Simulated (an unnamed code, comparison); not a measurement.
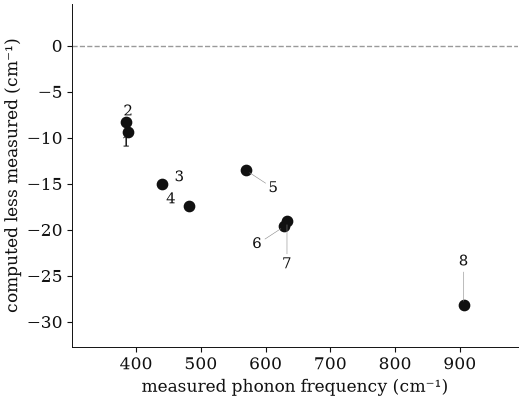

Computed with the unnamed code: density functional and related methods for the ideal system with static nuclei, beside a published experiment.

- method: PBEsol
- wave cutoff: 420 eV
- k mesh: 6x6x6

Cell as given: a = 5.130 Å, b = 5.130 Å, c = 5.130 Å, α = 55.29°, β = 55.29°, γ = 55.29°; 10 atoms.

Comparison of calculated and measured values of the phonon frequency for Al₂O₃ (corundum), space group R-3c (No. 167). The deviations are plotted against the measured values. Points: 1 = Eu no.1; 2 = Eu no.1 (LO); 3 = Eu no.2; 4 = Eu no.2 (LO); 5 = Eu no.3; 6 = Eu no.3 (LO); 7 = Eu no.4; 8 = Eu no.4 (LO).

The measurement: infrared reflectance with oscillator fit; bulk crystal.

Where a cell is printed it is the start; the values come from the cell relaxed at the level named.

The mean deviation, computed less measured, is −16.3 cm⁻¹ and the mean absolute deviation 16.3 cm⁻¹; every computed value is too low. The largest miss is that of Eu no.4 (LO): 877.8 computed against 906.0 cm⁻¹ measured. The values, computed (measured): Eu no.1 376.6 (385.0); Eu no.1 (LO) 378.7 (388.0); Eu no.2 425.0 (440.0); Eu no.2 (LO) 463.6 (481.0); Eu no.3 556.4 (570.0); Eu no.3 (LO) 609.4 (629.0); Eu no.4 614.0 (633.0); Eu no.4 (LO) 877.8 (906.0).

Caveats: about the measurement of Eu no.1: fit to r-plane substrate reflectance at 45° p-polarization; weak mode, TO-LO splitting smaller than the damping; same symmetry and rank, transverse mode with dipole perpendicular to c; weak in both; about the measurement of Eu no.1 (LO): fit to r-plane substrate reflectance at 45° p-polarization; weak mode, TO-LO splitting smaller than the damping; same symmetry and rank, longitudinal partner; small TO-LO splitting in both; about the measurement of Eu no.2: oscillator fit to r-plane substrate reflectance at 45° p-polarization; same symmetry and rank, transverse mode with dipole perpendicular to c; about the measurement of Eu no.2 (LO): oscillator fit to r-plane substrate reflectance at 45° p-polarization; same symmetry and rank, longitudinal level with dipole perpendicular to c; about the measurement of Eu no.3: oscillator fit to r-plane substrate reflectance at 45° p-polarization; same symmetry and rank, transverse mode with dipole perpendicular to c; about the measurement of Eu no.3 (LO): oscillator fit to r-plane substrate reflectance at 45° p-polarization; same symmetry and rank, longitudinal level with dipole perpendicular to c; about the measurement of Eu no.4: oscillator fit to r-plane substrate reflectance at 45° p-polarization; same symmetry and rank, transverse mode with dipole perpendicular to c; about the measurement of Eu no.4 (LO): oscillator fit to r-plane substrate reflectance at 45° p-polarization; same symmetry and rank, longitudinal level with dipole perpendicular to c.

Notes kept with the whole set of runs made for this paper; some concern runs or levels that aren't shown here:
- Warning in the output of PBE, cutoff lowered to 240 eV gamma on 6×6×6: Warning: basis.ecutwfc = 240 eV is below the records' recommended 420 eV, and the density's cutoff is lower with it unless basis.ecutrho_ratio is high enough to keep the records' density cutoff: compare with a run at a higher cutoff
- Warning in the output of PBE, coarse k mesh gamma on 3×3×3: WARN: field response: ε∞ stands inside a basis, on 4×4×4 points; the force constants stand on the 3×3×3 k-mesh, whose period is 13.34 times the interband length at k = (0.0000, 0.0000, 0.0000), direct gap 5.851 eV, under 14: take them and everything formed from them as unconverged, and compare with a denser kpoints.mp_grid
- The levels marked 'coarse k mesh' or 'cutoff lowered' are unconverged on purpose, to show what the saving costs.
- The runs used are flagged as follows: the cutoff lies below the one recommended for the datasets (PBE, cutoff lowered to 240 eV gamma on 6×6×6); the k mesh is coarse for the response to a field (PBE, coarse k mesh gamma on 3×3×3).

Time and hardware: 14 of the runs behind this (unnamed code) needed 4.2 s to 9 min of wall time each (median 36 s), on 1 to 4 threads of various Arm Neoverse and Intel Xeon processors. For example: PBEsol cell relaxation (10 atoms), 6.8 s on 2 threads; PBE+D3(BJ) cell relaxation (10 atoms), 12 s on 4 threads; PBE cell relaxation (3 runs, 10 atoms), 4.2 to 44 s each on 1 to 2 threads; PBE phonon run (3 runs), 83 s to 9 min each on 1 to 2 threads; PBEsol phonon run, 8.9 min on 2 threads. Launch command of the longest: `dft run input.yaml --threads 2 --pin off --max-ram 5120MiB --backend cpu --events-out ev --progress --plain --runs-dir out`. Each time covers all that its run computed. The hosts were shared, so the times are rough. The unnamed code was a development build.
